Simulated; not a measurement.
## Al16Ga4Sb20H: geometry relaxation (part 4 of 4)

Al16Ga4Sb20H (defect cell, 41 atoms in the cell); DFT PBE, scalar-relativistic, plane waves, PAW, spin-polarised; cutoff 420 eV, 2×2×2 k-mesh, Gaussian smearing of 0.01 eV, collinear spins. The structure derives from a Materials Project entry. It belongs to a series of runs on one base structure; here: H interstitial, charge +0, atoms relaxed at the host's cell.

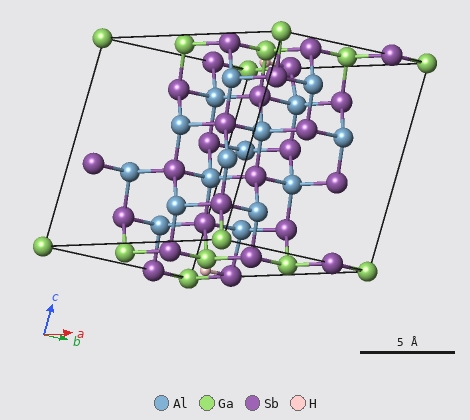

Fig. 1: The geometry at step 14 of the log (ball-and-stick view of the cell of the calculation, seen at an oblique angle).

**Trajectory as extended XYZ (Å, eV, eV/Å), 2 of the 14 frames kept, from step=1 to step=14**
```
41
Lattice="-8.8028 0.0000 6.2212 -8.8028 0.0000 -6.2212 -2.2007 -11.0015 3.1106" Properties=species:S:1:pos:R:3:forces:R:3 step=1 energy=-153442.61370
Al  -13.2042   -8.8035    6.2211   -0.0035  -0.0031  -0.0012
Al   -8.8028   -8.8035    6.2211   -0.0030  -0.0029  -0.0016
Al  -13.2042   -8.8035   -0.0002   -0.0103   0.0042  -0.0016
Al   -8.8028   -8.8035   -0.0002    0.0025   0.0027  -0.0003
Al  -15.4049   -6.6039    3.1119   -0.0041  -0.0041  -0.0031
Al  -11.0035   -6.6039    3.1119   -0.0020   0.0509   0.0491
Al   -6.6021   -6.6039    3.1119   -0.0035  -0.0056  -0.0013
Al  -11.0035   -6.6039   -3.1093   -0.0032  -0.0044  -0.0021
Al   -8.8028   -4.3977    0.0013   -0.0027  -0.0590   0.0469
Al   -4.4014   -4.3977    0.0013   -0.0022   0.0007  -0.0017
Al   -8.8028   -4.3977    6.2225   -0.0037  -0.0001  -0.0008
Al  -13.2042   -4.3977    0.0013   -0.0040  -0.0005  -0.0035
Al  -11.0035   -2.1980    3.1105   -0.0039  -0.0008   0.0019
Al   -6.6021   -2.1980    3.1105   -0.0028  -0.0020  -0.0011
Al  -11.0035   -2.1980   -3.1108   -0.0094  -0.0091  -0.0010
Al   -6.6021   -2.1980   -3.1108    0.0032  -0.0086  -0.0020
Ga   -4.4014    0.0000   -0.0011   -0.0498  -0.0025  -0.0347
Ga   -8.8028    0.0000    6.2202   -0.0042  -0.0026  -0.0349
Ga  -13.2042    0.0000   -0.0011    0.0411  -0.0032  -0.0356
Ga   -8.8028    0.0000   -0.0011   -0.0040  -0.0030   0.0373
Sb  -11.0035    0.0000    1.5524   -0.0042   0.0030   0.0104
Sb   -6.6021    0.0000    1.5524    0.0118   0.0029   0.0116
Sb   -2.2007    0.0000    1.5524    0.1448   0.0028   0.1036
Sb  -15.4049    0.0000    1.5524   -0.1361   0.0029   0.1032
Sb   -6.6021   -8.8043    1.5548    0.0077   0.0088   0.0016
Sb  -11.0035   -8.8043    7.7761    0.0042   0.0140  -0.0114
Sb  -15.4049   -8.8043    1.5548    0.0003   0.0078   0.0010
Sb  -11.0035   -8.8043    1.5548    0.0030  -0.1144  -0.0846
Sb  -13.2042   -6.5998    4.6672    0.0000  -0.0002   0.0049
Sb   -8.8028   -6.5998    4.6672    0.0040   0.0005   0.0032
Sb  -13.2042   -6.5998   -1.5540    0.0009   0.0092  -0.0033
Sb   -8.8028   -6.5998   -1.5540    0.0045   0.0103  -0.0050
Sb  -11.0035   -4.4017    1.5566    0.0014   0.0040   0.0014
Sb   -6.6021   -4.4017    1.5566    0.0044   0.0041   0.0053
Sb   -2.2007   -4.4017    1.5566    0.0010  -0.0045  -0.0041
Sb  -15.4049   -4.4017    1.5566    0.0049  -0.0046  -0.0014
Sb   -4.4014   -2.1972   -1.5558    0.0090  -0.0037   0.0005
Sb   -8.8028   -2.1972    4.6654    0.0045  -0.0082  -0.0133
Sb  -13.2042   -2.1972   -1.5558    0.0007  -0.0021   0.0013
Sb   -8.8028   -2.1972   -1.5558    0.0031   0.1208  -0.0849
H    -8.8028    0.0000   -3.1106   -0.0002  -0.0004  -0.0489
41
Lattice="-8.8028 0.0000 6.2212 -8.8028 0.0000 -6.2212 -2.2007 -11.0015 3.1106" Properties=species:S:1:pos:R:3:forces:R:3 step=14 energy=-153442.87571
Al  -13.2127   -8.7977    6.2134   -0.0014   0.0009  -0.0003
Al   -8.7961   -8.7986    6.2116   -0.0011  -0.0021  -0.0008
Al  -13.2128   -8.7262    0.0587   -0.0016  -0.0001   0.0004
Al   -8.8113   -8.8095    0.0030   -0.0011  -0.0011   0.0005
Al  -15.4130   -6.5986    3.1256    0.0013   0.0006  -0.0019
Al  -10.9880   -6.5944    3.1355   -0.0013   0.0002   0.0046
Al   -6.5980   -6.6039    3.1125    0.0011   0.0009  -0.0009
Al  -10.9961   -6.6123   -3.0998   -0.0009  -0.0016  -0.0008
Al   -8.7910   -4.4056    0.0268    0.0007  -0.0007   0.0035
Al   -4.4024   -4.4033   -0.0049   -0.0008  -0.0001  -0.0007
Al   -8.7922   -4.3943    6.2357    0.0017   0.0015  -0.0002
Al  -13.2062   -4.3949    0.0165   -0.0013  -0.0011  -0.0023
Al  -11.0118   -2.2024    3.1015   -0.0017   0.0004   0.0003
Al   -6.5952   -2.2021    3.1035   -0.0008   0.0022  -0.0013
Al  -11.0153   -2.2776   -3.0554    0.0002   0.0018   0.0005
Al   -6.6094   -2.1917   -3.1044   -0.0009  -0.0001  -0.0003
Ga   -4.3725   -0.0004    0.0091    0.0085   0.0003   0.0059
Ga   -8.7321   -0.0029    6.1313    0.0004  -0.0009  -0.0135
Ga  -13.1864    0.0041    0.0161    0.0066   0.0004   0.0032
Ga   -8.7963   -0.0012   -0.0027    0.0029  -0.0007  -0.0105
Sb  -10.9874    0.0015    1.5578   -0.0073   0.0005   0.0024
Sb   -6.5882    0.0000    1.5549   -0.0014   0.0004   0.0083
Sb   -1.9623    0.0005    1.7176    0.0122  -0.0018   0.0096
Sb  -15.3900   -0.0003    1.5454   -0.0018  -0.0006   0.0005
Sb   -6.5990   -8.8002    1.5555    0.0022   0.0029  -0.0029
Sb  -11.0020   -8.7841    7.7479    0.0002   0.0023   0.0029
Sb  -15.4228   -8.7968    1.5753   -0.0007  -0.0012   0.0002
Sb  -10.9934   -8.7823    1.5832   -0.0010  -0.0023   0.0018
Sb  -13.2036   -6.5984    4.6653    0.0006  -0.0008  -0.0001
Sb   -8.7859   -6.5873    4.6783   -0.0004   0.0010   0.0009
Sb  -13.2039   -6.5805   -1.5555   -0.0010  -0.0020  -0.0001
Sb   -8.8030   -6.5981   -1.5383    0.0012   0.0000   0.0001
Sb  -11.0013   -4.4072    1.5637    0.0005  -0.0011  -0.0010
Sb   -6.5862   -4.4080    1.5642    0.0004  -0.0008   0.0013
Sb   -2.2031   -4.4241    1.5507   -0.0014   0.0026   0.0004
Sb  -15.4025   -4.4001    1.5720    0.0013   0.0014  -0.0004
Sb   -4.3966   -2.2010   -1.5547    0.0032  -0.0031  -0.0031
Sb   -8.8021   -2.2232    4.6374    0.0000  -0.0022   0.0026
Sb  -13.2210   -2.1968   -1.5331    0.0002   0.0012  -0.0012
Sb   -8.7959   -2.2205   -1.5296   -0.0009   0.0038   0.0011
H    -9.2358   -0.0034   -3.4901   -0.0167  -0.0008  -0.0088
```

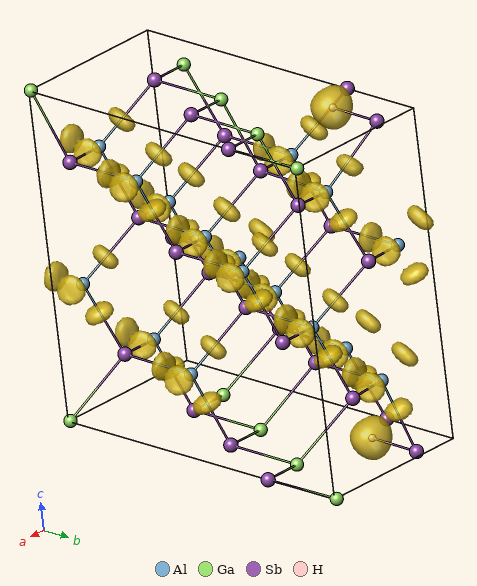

Fig. 2: Isosurface of the ELF at 0.85 (yellow), seen slightly off an axis. Only the valence region is drawn (cores and ρ < 0.01 e/Å³ removed). Sticks mark near contacts. The outline is the calculation cell. The ELF exceeds this value in 64 regions between bonded Al–Sb atoms (shared pairs) and one region around a hydrogen nucleus, counted in one cell of 41 atoms.  Values along some short contacts: Sb–H (1.83 Å): the ELF climbs to about 1 towards the hydrogen, as it does in any bond to H. Ga–Sb (2.68 Å): the ELF peaks at about 0.70 between the atoms. In a PAW calculation such maps are meaningful between the atoms, not at the nuclei.

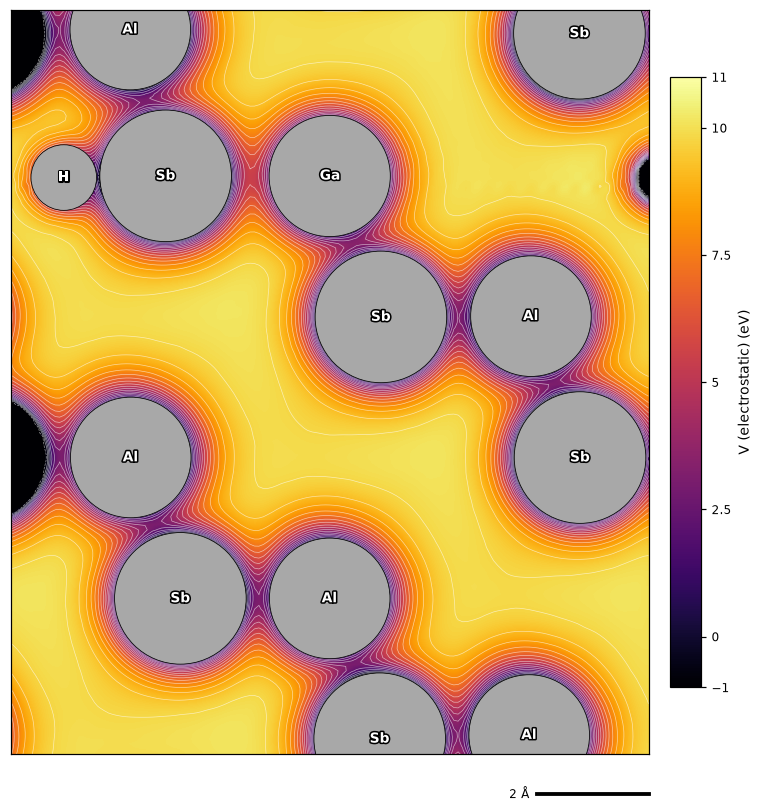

Fig. 3: Electrostatic potential energy of an electron on the (101) plane of the calculation cell. Grey discs, where drawn, cover atomic cores. Outside the cores the potential energy rises away from the atoms and is highest about 1.4 Å from the nearest atoms; outside the discs it spans about 11 eV, and its zero is arbitrary.

The run was set up as follows.

**The input**
```yaml
crystal:
  lattice:
    - [-8.8027762411, 0.0, 6.221213297]
    - [-8.8027762411, 0.0, -6.221213297]
    - [-2.2006940603, -11.0015176051, 3.1106066485]
  atoms:
    - { symbol: Al, position: [0.9499086277, 0.3500385301, 0.800211369] }
    - { symbol: Al, position: [0.6999086277, 0.1000385301, 0.800211369] }
    - { symbol: Al, position: [0.4499086277, 0.8500385301, 0.800211369], spin: 0.091 }
    - { symbol: Al, position: [0.1999086277, 0.6000385301, 0.800211369], spin: 0.091 }
    - { symbol: Al, position: [0.9000051996, 0.6999278391, 0.6002678453] }
    - { symbol: Al, position: [0.6500051996, 0.4499278391, 0.6002678453] }
    - { symbol: Al, position: [0.4000051996, 0.1999278391, 0.6002678453] }
    - { symbol: Al, position: [0.1500051996, 0.9499278391, 0.6002678453] }
    - { symbol: Al, position: [0.3502060836, 0.5498608777, 0.3997321547] }
    - { symbol: Al, position: [0.1002060836, 0.2998608777, 0.3997321547] }
    - { symbol: Al, position: [0.8502060836, 0.0498608777, 0.3997321547] }
    - { symbol: Al, position: [0.6002060836, 0.7998608777, 0.3997321547] }
    - { symbol: Al, position: [0.8000671544, 0.3999856879, 0.199788631] }
    - { symbol: Al, position: [0.5500671544, 0.1499856879, 0.199788631] }
    - { symbol: Al, position: [0.3000671544, 0.8999856879, 0.199788631], spin: 0.091 }
    - { symbol: Al, position: [0.0500671544, 0.6499856879, 0.199788631], spin: 0.091 }
    - { symbol: Ga, position: [0.2499155538, 0.2500844462, 0.0] }
    - { symbol: Ga, position: [0.9999155538, 8.44462e-05, 0.0], spin: 0.091 }
    - { symbol: Ga, position: [0.7499155538, 0.7500844462, 0.0] }
    - { symbol: Ga, position: [0.4999155538, 0.5000844462, 0.0], spin: 0.091 }
    - { symbol: Sb, position: [0.749767648, 0.500232352, 0.0] }
    - { symbol: Sb, position: [0.499767648, 0.250232352, 0.0] }
    - { symbol: Sb, position: [0.249767648, 0.000232352, 0.0], spin: 0.091 }
    - { symbol: Sb, position: [0.999767648, 0.750232352, 0.0], spin: 0.091 }
    - { symbol: Sb, position: [0.1998577188, 0.3500722338, 0.8002801896] }
    - { symbol: Sb, position: [0.9498577188, 0.1000722338, 0.8002801896] }
    - { symbol: Sb, position: [0.6998577188, 0.8500722338, 0.8002801896] }
    - { symbol: Sb, position: [0.4498577188, 0.6000722338, 0.8002801896], spin: 0.091 }
    - { symbol: Sb, position: [0.9001408949, 0.4498848173, 0.5998971511] }
    - { symbol: Sb, position: [0.6501408949, 0.1998848173, 0.5998971511] }
    - { symbol: Sb, position: [0.4001408949, 0.9498848173, 0.5998971511] }
    - { symbol: Sb, position: [0.1501408949, 0.6998848173, 0.5998971511] }
    - { symbol: Sb, position: [0.6000637582, 0.5499105296, 0.4001028489] }
    - { symbol: Sb, position: [0.3500637582, 0.2999105296, 0.4001028489] }
    - { symbol: Sb, position: [0.1000637582, 0.0499105296, 0.4001028489] }
    - { symbol: Sb, position: [0.8500637582, 0.7999105296, 0.4001028489] }
    - { symbol: Sb, position: [0.050067861, 0.4000021864, 0.1997198104] }
    - { symbol: Sb, position: [0.800067861, 0.1500021864, 0.1997198104] }
    - { symbol: Sb, position: [0.550067861, 0.9000021864, 0.1997198104] }
    - { symbol: Sb, position: [0.300067861, 0.6500021864, 0.1997198104], spin: 0.091 }
    - { symbol: H, position: [0.25, 0.75, 0.0], spin: 0.091 }
  host:
    lattice:
      - [-2.2006940603, 11.0015176051, 3.1106066485]
      - [2.2006940603, -11.0015176051, 3.1106066485]
      - [2.2006940603, 11.0015176051, -3.1106066485]
    atoms:
      - { symbol: Al, position: [0.5998700976, -2.42179e-05, 0.5998943155] }
      - { symbol: Al, position: [0.2000773606, 0.0002112832, 0.1998660774] }
      - { symbol: Al, position: [0.8003452059, 0.0002112832, 0.8001339226] }
      - { symbol: Al, position: [0.4000814665, -2.42179e-05, 0.4001056845] }
      - { symbol: Ga, position: [0.9998311077, 0.9998311077, 0.0] }
      - { symbol: Sb, position: [0.249535296, 0.749535296, 0.5] }
      - { symbol: Sb, position: [0.849785485, 0.7499255798, 0.0998599052] }
      - { symbol: Sb, position: [0.4502560776, 0.7502046531, 0.7000514245] }
      - { symbol: Sb, position: [0.0501532286, 0.7502046531, 0.2999485755] }
      - { symbol: Sb, position: [0.6500656746, 0.7499255798, 0.9001400948] }
basis:
  ecutwfc: 420
  xc_grid: 2
kpoints:
  mp_grid: { grid: [2, 2, 2], shift: [0.5, 0.5, 0.5] }
hamiltonian:
  xc: pbe
scf:
  occupations: { method: gaussian, width: 0.01 }
output:
  forces: true
  stress: false
  eigenvalues: true
  populations: true
  charged_corrections: { defect_position: [0.25, 0.75, 0.0] }
  write_density: true
  write_potential: true
  elf: true
  volumetric_format: npy
magnetization:
  spin_polarized: true
relax:
  adjacent_minimum: "off"
  f_tol: 0.025
  max_steps: 45
```

Run as:
```bash
dft run input.yaml --threads 4 --pin off --max-ram 10240MiB --backend cpu --events-out ev --progress --plain --runs-dir out
```

**Summary**

| quantity | value |
| --- | --- |
| outcome | converged |
| electrons treated | 401 |
| free energy | −153442.8757 eV |
| Fermi energy | 6.428 eV |
| gap on the k-point mesh | 0.21 eV |
| net moment of the cell | 1.00 μB |
| integrated absolute moment | 1.09 μB |
| final volume | 1204.97 Å³ |
| largest force (length of the vector) at the end | 0.019 eV/Å |
| hardware | 4 threads of Intel Xeon @ 2.90GHz (Ice Lake), 32 GiB of memory available, shared host |
| wall time | 24 min (CPU time 1.6 h) |
| peak memory | 5.7 GiB |
